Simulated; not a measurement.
System: FePt₃, space group Pm-3m (No. 221).

The given structure:
```xyz
4
Lattice="3.8640 0.0000 0.0000 0.0000 3.8640 0.0000 0.0000 0.0000 3.8640" Properties=species:S:1:pos:R:3 pbc="T T T"
Fe    0.0000    0.0000    0.0000
Pt    0.0000    1.9320    1.9320
Pt    1.9320    0.0000    1.9320
Pt    1.9320    1.9320    0.0000
```

How it was computed, with an electronic-structure code: plane-wave density functional theory, PAW datasets, Gaussian smearing 0.05 eV: exchange couplings of a collinear magnet by the force theorem, energy is minus the sum of J e_i.e_j over ordered pairs of unit vectors (each pair twice, positive J parallel). Level: PBEsol, collinear spin. The state reached is ferromagnetic.

- PAW set: soft_2
- wave cutoff: 420 eV
- k mesh: 8×8×8

Predict the exchange couplings J of atom 1 (Fe) to its nearest 10 shells of magnetic neighbours. The cases: 3.86 Å; 5.46 Å; 6.69 Å; 7.73 Å; 8.64 Å; 9.46 Å; 10.93 Å; 11.59 Å 1; 11.59 Å 2; 12.22 Å.

The nearest shell has J = −0.252 meV, which favours antiparallel moments. The least value, −7.7 meV, is that of 5.46 Å, and the largest, 4.5 meV, that of 6.69 Å. The partner atom is 1 in every case.

```tsv
neighbour shell	exchange coupling J (meV)	number of such neighbours	partner atom
3.86 Å	-0.3	6	1
5.46 Å	-7.7	12	1
6.69 Å	4.5	8	1
7.73 Å	-0.7	6	1
8.64 Å	-0.4	24	1
9.46 Å	0.5	24	1
10.93 Å	-0.3	12	1
11.59 Å 1	0.4	6	1
11.59 Å 2	-0.1	24	1
12.22 Å	0.7	24	1
```

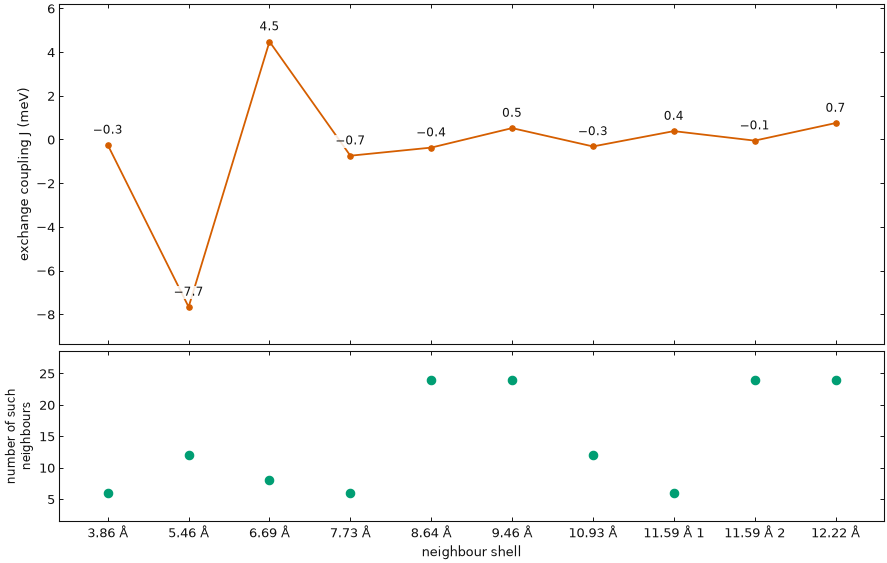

Keep in mind: couplings not converged in the mesh; no spin-orbit coupling, which matters for these elements.

Timing: the PBEsol single point behind this (4 atoms in its input) took 3.7 min on 4 threads of Intel Xeon at 2.5 GHz (Skylake/Cascade Lake), with a peak memory of 1.6 GiB. Command: `dft run input.yaml --threads 4 --pin off --max-ram 9216MiB --backend cpu --events-out ev --progress --plain --runs-dir out`. The host was shared with other jobs. The program was a development build.
